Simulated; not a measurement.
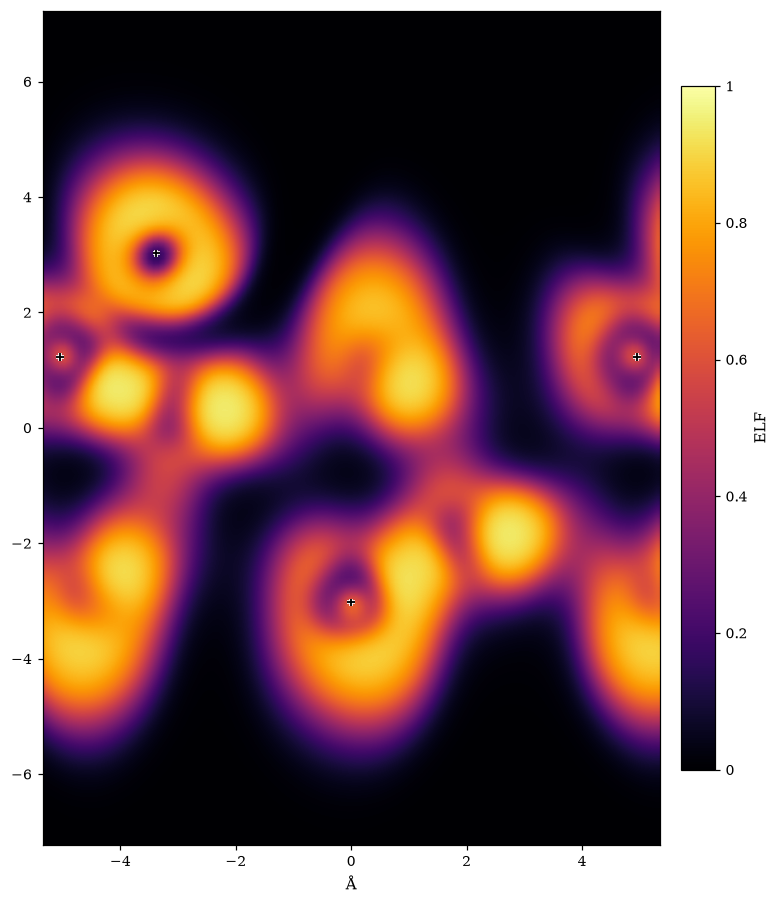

The electron localisation function on a plane through atoms (crosses mark nuclei in the plane).

Method: DFT PBE, scalar-relativistic, plane waves, PAW.

Candidates:
A. Te₄Pt₃, a = 3.97 Å, b = 3.97 Å, c = 37.92 Å, α = 90.00°, β = 90.00°, γ = 120.00°. Space group R-3m; a point of a scan over the structure, not its minimum; changed on purpose from its base cell (shift of Te1 along [0 0 1], its symmetry partners moved alike: -0.105 A in the relaxed cell; c/a of the conventional cell at fixed volume 9.5413); not relaxed (largest force 0.8 eV/Å); PAW files of the earlier set (soft_1).
B. Si₁₆Cl (slab), a = 7.70 Å, b = 6.36 Å, c = 19.75 Å, α = 90.00°, β = 90.00°, γ = 90.00°. A point of a scan over the structure, not its minimum; not relaxed (largest force 1.5 eV/Å); PAW files of the earlier set (soft_1); spin-polarised.

### Which system is this?

Candidate B: Si₁₆Cl on the (11̄0) plane of the calculation cell, a cut from vacuum to vacuum, which holds Si and Cl. Si–Cl (2.45 Å): the ELF peaks at about 0.80 between the atoms.

Wall-clock times: PBE single point (7 atoms), 48 s; PBE relaxation (17 atoms), 7 min. They ran on 4 threads of Arm Neoverse V1. The times give a sense of scale, and aren't a controlled comparison. The hosts were shared, so the times are rough. The program was a development build.
